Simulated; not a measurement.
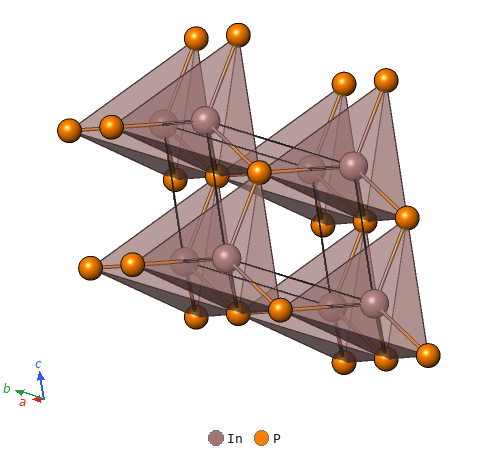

Crystal structure, polyhedral style, seen from a general direction. Lines trace the edges of the simulation cell. Some atoms of the next cells are drawn as well.

Input for the calculation:
```yaml
crystal:
  lattice:
    - [0.0, 2.9535689145, 2.9535689145]
    - [2.9535689145, 0.0, 2.9535689145]
    - [2.9535689145, 2.9535689145, 0.0]
  atoms:
    - { symbol: In, position: [0.0, 0.0, 0.0] }
    - { symbol: P, position: [0.75, 0.75, 0.6992139834] }
basis:
  ecutwfc: 500
kpoints:
  mp_grid: { grid: [8, 8, 8] }
hamiltonian:
  xc: r2scan
scf:
  occupations: { method: gaussian, width: 0.05 }
output:
  forces: true
  stress: true
  eigenvalues: true
  write_density: true
  write_potential: true
  elf: true
  volumetric_format: npy
```
Run as:
```sh
dft run input.yaml --threads 2 --pin off --max-ram 5120MiB --backend cpu --events-out ev --progress --plain --runs-dir out
```

Theory: DFT r2SCAN, scalar-relativistic, plane waves, PAW. Numerical settings: plane-wave cutoff 500 eV, an 8×8×8 sampling of the Brillouin zone, Gaussian smearing of 0.05 eV, no spin polarisation.

What is the electronic character?

A semiconductor at this level, with a gap of 0.74 eV on the k-mesh (the true edges may lie between mesh points, so the gap can be somewhat smaller).

What is the computed pressure?

The computed pressure is 1.1 GPa (compressed: it would expand). The stress isn't hydrostatic: its largest component is 3.7 GPa in size.

It goes back to a structure as deposited in the Crystallography Open Database. The cell was then strained or its atoms displaced on purpose. It went into a calculation with the program.

At this level of theory the run's own cell isn't at rest (forces up to 1.8 eV/Å), so its distances can differ from those at equilibrium, the more so the softer the solid.

Run time: the r2SCAN single point behind this (2 atoms in its input) needed 29 s on 2 threads of Intel Xeon at 2.5 GHz (Skylake/Cascade Lake), with a peak memory of 0.62 GiB. The host was shared with other jobs. The program was a development build.
